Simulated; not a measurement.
# B32N33 (charge −1): single-point calculation (part 3 of 3)

B32N33 (defect cell, 65 atoms in the cell, total charge −1); DFT PBE, scalar-relativistic, plane waves, PAW, spin-polarised; cutoff 420 eV, 3×3×3 k-mesh, Gaussian smearing of 0.05 eV, collinear spins. The structure derives from a Materials Project entry.

Output, continued:
```
  k-point 2 ↑: bands = ["-13.8606", "-12.9029", "-12.6826", "-12.5077", "-12.3159", "-12.1806", "-11.9477", "-11.8654", "-11.8094", "-11.5109", "-11.3030", "-11.2060", "-11.1858", "-10.9573", "-10.8689", "-10.7987", "-10.5653", "-10.5481", "-10.5168", "-10.2067", "-10.1453", "-10.1183", "-10.0526", "-9.9858", "-9.8934", "-9.8758", "-9.6914", "-9.6644", "-9.6216", "-9.5205", "-9.2497", "-9.1151", "-6.6301", "-4.1272", "-4.0618", "-3.8576", "-3.8161", "-3.7493", "-3.5895", "-3.5399",
      "-3.5313", "-3.4764", "-3.4517", "-3.2998", "-3.1879", "-3.1651", "-3.0714", "-2.3812", "-2.3357", "-2.3102", "-2.1336", "-2.0118", "-2.0046", "-1.9074", "-1.8839", "-1.6399", "-1.6054", "-1.4946", "-1.4363", "-1.1804", "-1.1249", "-1.0733", "-0.8018", "-0.7600", "-0.5520", "-0.4792", "-0.4549", "-0.3030", "-0.2367", "-0.1304", "0.0021", "0.0551", "0.0874", "0.1434", "0.1819", "0.3261", "0.3804", "0.3987", "0.4755", "0.5079",
      "0.5740", "0.6307", "0.6580", "0.7210", "0.8275", "0.8477", "0.8916", "0.9222", "0.9535", "1.0449", "1.0617", "1.2069", "1.2154", "1.2903", "1.4106", "1.4296", "1.5566", "1.6340", "1.6890", "1.7524", "1.9194", "1.9700", "1.9924", "2.0770", "2.1709", "2.2842", "2.3785", "2.4677", "2.6388", "2.6784", "2.7644", "2.8725", "3.0176", "3.1068", "3.1711", "3.2101", "3.2415", "3.2698", "3.4289", "3.4467",
      "3.6526", "3.8997", "4.0072", "4.0482", "4.1243", "4.2754", "4.5757", "4.6511", "4.7800", "5.4399", "6.7992", "9.0874", "9.3956", "9.4748", "9.6135", "9.6911", "9.7595", "9.8816", "9.9828", "10.0873", "10.2150", "10.2976", "10.3834", "10.5278", "10.7246", "11.0376", "11.2587", "11.3610", "11.5155", "11.7033", "11.8214", "12.0265", "12.1273", "12.3661", "12.5113", "12.5738", "12.6617", "12.7785", "13.0874", "13.2481",
      "13.4667", "13.5155", "13.7634", "13.8561", "14.0104", "14.2120", "14.3259", "14.4118", "14.6253", "14.7568", "14.8585", "14.8774", "15.0108", "15.0561", "15.1688", "15.2218", "15.3071", "15.4621", "15.5251", "15.6737", "15.7051", "15.7540", "15.9022", "15.9352", "16.0024", "16.1240", "16.2722", "16.3008", "16.3445", "16.4355", "16.5398", "16.5618", "16.6040", "16.6263", "16.6777", "16.6983", "16.7730"]
  k-point 13 ↓: bands = ["-13.8560", "-12.8710", "-12.7329", "-12.5265", "-12.2999", "-12.2022", "-11.9202", "-11.8604", "-11.8026", "-11.5198", "-11.3203", "-11.1887", "-11.1743", "-10.9534", "-10.8497", "-10.7813", "-10.5837", "-10.5659", "-10.5224", "-10.2022", "-10.1396", "-10.1137", "-10.0489", "-9.9724", "-9.9118", "-9.8845", "-9.6964", "-9.6629", "-9.6239", "-9.5197", "-9.2522", "-9.1171", "-6.6273", "-4.1137", "-4.0483", "-3.8643", "-3.8254", "-3.7521", "-3.5854", "-3.5565",
      "-3.5336", "-3.4841", "-3.4442", "-3.3004", "-3.1836", "-3.1616", "-3.0714", "-2.3959", "-2.3354", "-2.3150", "-2.1253", "-2.0129", "-2.0058", "-1.9041", "-1.8744", "-1.6366", "-1.6080", "-1.4775", "-1.4469", "-1.1367", "-1.1153", "-0.8386", "-0.7794", "-0.6804", "-0.6643", "-0.4666", "-0.4479", "-0.3440", "-0.2525", "-0.2203", "-0.1253", "-0.0207", "0.0586", "0.0813", "0.1081", "0.1524", "0.2302", "0.3720", "0.3928", "0.4466",
      "0.5199", "0.5942", "0.6467", "0.7130", "0.8094", "0.8861", "0.9146", "0.9785", "1.0484", "1.1101", "1.1831", "1.2078", "1.3071", "1.3444", "1.4047", "1.4693", "1.5605", "1.6131", "1.6919", "1.8473", "1.9305", "2.0403", "2.0779", "2.2244", "2.3834", "2.4565", "2.4913", "2.6059", "2.6400", "2.7057", "2.7207", "2.7950", "2.8497", "2.9435", "3.0829", "3.1712", "3.3034", "3.3635", "3.4345", "3.5084",
      "3.6590", "3.7731", "3.8661", "4.0719", "4.0937", "4.2947", "4.4577", "4.5150", "4.6788", "5.5455", "6.8115", "9.1469", "9.4210", "9.5596", "9.6849", "9.7416", "9.7676", "9.8041", "9.9539", "10.0683", "10.1611", "10.3400", "10.5161", "10.6755", "10.8727", "10.9824", "11.2193", "11.4596", "11.5947", "11.6742", "11.8076", "11.8944", "11.9986", "12.0962", "12.2178", "12.2995", "12.4760", "12.6863", "12.8748", "13.0660",
      "13.2543", "13.4687", "13.6071", "13.8040", "13.9806", "14.0999", "14.3596", "14.6132", "14.7313", "14.8049", "14.9044", "14.9965", "15.1629", "15.2741", "15.3752", "15.4706", "15.5303", "15.6355", "15.6497", "15.7700", "15.8435", "15.9595", "16.0367", "16.0740", "16.1518", "16.1658", "16.2284", "16.2642", "16.2960", "16.3118", "16.3733", "16.3940", "16.4415", "16.5539", "16.5820", "16.6287", "16.6835"]
--- Löwdin populations: 65 sites ---
  site symbol       q [e]    m [muB]
     0      B      2.6167    -0.0000
     1      B      2.6334    -0.0000
     2      B      2.6245    -0.0000
     3      B      2.6231    -0.0000
     4      B      2.6166    -0.0000
     5      B      2.6335    -0.0000
     6      B      2.6091     0.0000
     7      B      2.6206    -0.0000
     8      B      2.6228    -0.0000
     9      B      2.6036    -0.0000
    10      B      2.6228    -0.0000
    11      B      2.6040    -0.0000
    12      B      2.6114    -0.0000
    13      B      2.6089     0.0000
    14      B      2.6231    -0.0000
    15      B      2.6144    -0.0000
    16      B      2.6245    -0.0000
    17      B      2.6144    -0.0000
    18      B      2.6277    -0.0000
    19      B      2.6228    -0.0000
    20      B      2.6039    -0.0000
    21      B      2.6293    -0.0000
    22      B      2.6193    -0.0000
    23      B      2.6101    -0.0000
    24      B      2.6842    -0.0000
    25      B      2.6294    -0.0000
    26      B      2.6295    -0.0000
    27      B      2.6275    -0.0000
    28      B      2.6302     0.0000
    29      B      2.6115    -0.0000
    30      B      2.6302    -0.0000
    31      B      2.6672    -0.0000
    32      N      5.3521     0.0000
    33      N      5.3414     0.0000
    34      N      5.3493     0.0000
    35      N      5.3423     0.0000
    36      N      5.3521     0.0000
    37      N      5.3414     0.0000
    38      N      5.3393     0.0000
    39      N      5.1325    -0.0000
    40      N      5.3462     0.0000
    41      N      5.3437     0.0000
    42      N      5.3475     0.0000
    43      N      5.3450     0.0000
    44      N      5.3392     0.0000
    45      N      5.3393     0.0000
    46      N      5.3422    -0.0000
    47      N      5.3396     0.0000
    48      N      5.3492     0.0000
    49      N      5.3396     0.0000
    50      N      5.3401     0.0000
    51      N      5.3475     0.0000
    52      N      5.3450     0.0000
    53      N      5.3443     0.0000
    54      N      5.3473     0.0000
    55      N      5.3498     0.0000
    56      N      5.3424     0.0000
    57      N      5.3495     0.0000
    58      N      5.3442     0.0000
    59      N      5.3401     0.0000
    60      N      5.3412     0.0000
    61      N      5.3392     0.0000
    62      N      5.3412     0.0000
    63      N      5.3363     0.0000
    64      N      5.3437    -0.0000
  spilling = 0.007313 (of n_electrons = 262.000000)
--- Bader charges: 65 sites ---
  site symbol  charge [e]  shift [e]    m [muB]
     0      B      2.2135     0.0005     0.0000
     1      B      2.2096     0.0005     0.0000
     2      B      2.2125     0.0005     0.0000
     3      B      2.2130     0.0005     0.0000
     4      B      2.2135     0.0005     0.0000
     5      B      2.2096     0.0005     0.0000
     6      B      2.2157     0.0004     0.0000
     7      B      2.2146     0.0005     0.0000
     8      B      2.2108     0.0005     0.0000
     9      B      2.2216     0.0005     0.0000
    10      B      2.2100     0.0005     0.0000
    11      B      2.2179     0.0005     0.0000
    12      B      2.2160     0.0005     0.0000
    13      B      2.2157     0.0004     0.0000
    14      B      2.2130     0.0005     0.0000
    15      B      2.2178     0.0005     0.0000
    16      B      2.2125     0.0005     0.0000
    17      B      2.2179     0.0005     0.0000
    18      B      2.2117     0.0005     0.0000
    19      B      2.2101     0.0005     0.0000
    20      B      2.2179     0.0005     0.0000
    21      B      2.2079     0.0005     0.0000
    22      B      2.2152     0.0005     0.0000
    23      B      2.2174     0.0005     0.0000
    24      B      2.2336     0.0004     0.0000
    25      B      2.2107     0.0005     0.0000
    26      B      2.2078     0.0005     0.0000
    27      B      2.2118     0.0005     0.0000
    28      B      2.2093     0.0005     0.0000
    29      B      2.2160     0.0005     0.0000
    30      B      2.2093     0.0005     0.0000
    31      B      2.2088     0.0005     0.0000
    32      N     -2.2195     0.0005     0.0000
    33      N     -2.2278     0.0005     0.0000
    34      N     -2.2286     0.0005     0.0000
    35      N     -2.1775     0.0005     0.0000
    36      N     -2.2193     0.0005     0.0000
    37      N     -2.2278     0.0005     0.0000
    38      N     -2.2272     0.0005     0.0000
    39      N     -1.6523     0.0054     0.0000
    40      N     -2.2281     0.0005     0.0000
    41      N     -2.2322     0.0005     0.0000
    42      N     -2.2294     0.0005     0.0000
    43      N     -2.2321     0.0005     0.0000
    44      N     -2.2322     0.0005     0.0000
    45      N     -2.2272     0.0005     0.0000
    46      N     -2.1769     0.0005     0.0000
    47      N     -2.2276     0.0005     0.0000
    48      N     -2.2285     0.0005     0.0000
    49      N     -2.2275     0.0005     0.0000
    50      N     -2.2347     0.0005     0.0000
    51      N     -2.2294     0.0005     0.0000
    52      N     -2.2322     0.0005     0.0000
    53      N     -2.2287     0.0005     0.0000
    54      N     -2.2246     0.0005     0.0000
    55      N     -2.2343     0.0005     0.0000
    56      N     -2.2301     0.0005     0.0000
    57      N     -2.2097     0.0005     0.0000
    58      N     -2.2287     0.0005     0.0000
    59      N     -2.2345     0.0005     0.0000
    60      N     -2.2274     0.0005     0.0000
    61      N     -2.2323     0.0005     0.0000
    62      N     -2.2275     0.0005     0.0000
    63      N     -2.2270     0.0005     0.0000
    64      N     -1.2195     0.0059     0.0000
  estimated error of the sums over rays = 4.5e-4 e
```

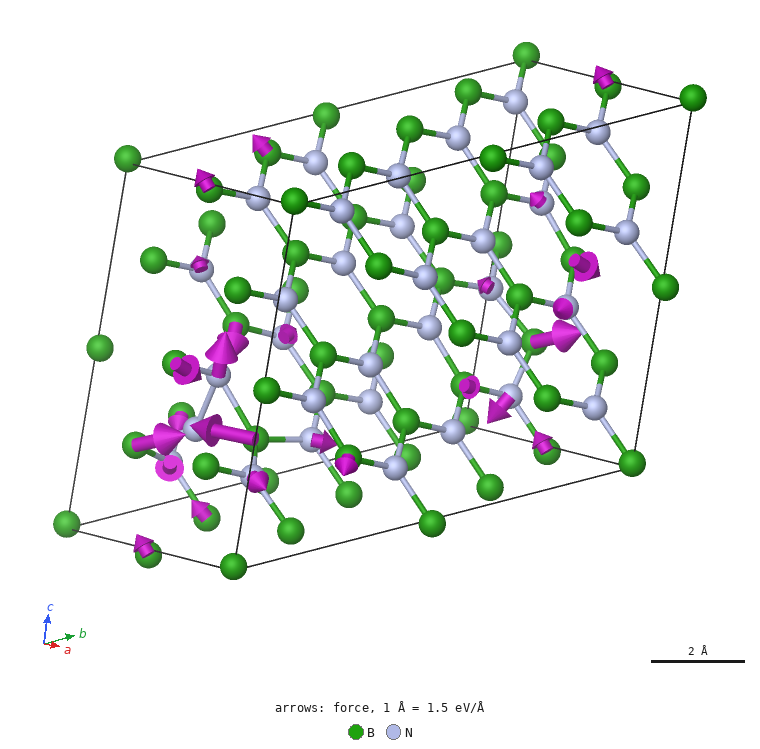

Fig. 1: Forces on the atoms as pink arrows (ball-and-stick view of the cell of the calculation, seen slightly off an axis); the smallest are left out. The largest act on B32 (2.48 eV/Å); B25 (2.04 eV/Å); N40 (1.61 eV/Å); B7 (1.45 eV/Å), among others. Atoms are counted from 1 in the order of the input and aren't labelled in the picture. The geometry is not a stationary point of this energy.

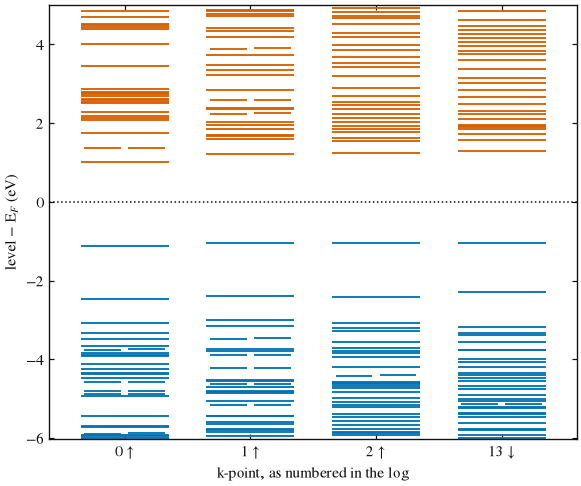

Fig. 2: Kohn–Sham levels near the Fermi level (dotted) at the few k-points that the log prints; levels within 0.02 eV of each other stand side by side. Among these points the highest filled and lowest empty levels are 2.04 eV apart; the gap on the full mesh, 2.02 eV, has an edge at a point that isn't printed.

Key numbers:

- outcome: converged
- electrons treated: 262
- free energy: −17729.5100 eV
- Fermi energy: 7.847 eV
- gap on the k-point mesh: 2.02 eV
- net moment of the cell: 0.00 μB
- integrated absolute moment: 0.00 μB
- largest force (length of the vector): 2.478 eV/Å
- hardware: 4 threads of Arm Neoverse N1, 98 GiB of memory available, shared host
- wall time: 13 min (CPU time 49 min)
- peak memory: 3.8 GiB

Notes:

Warnings of the run: starting moments were lost or changed. The cell is charged and computed with a neutralising background, so its energy and pressure depend on the cell and aren't those of a real crystal.
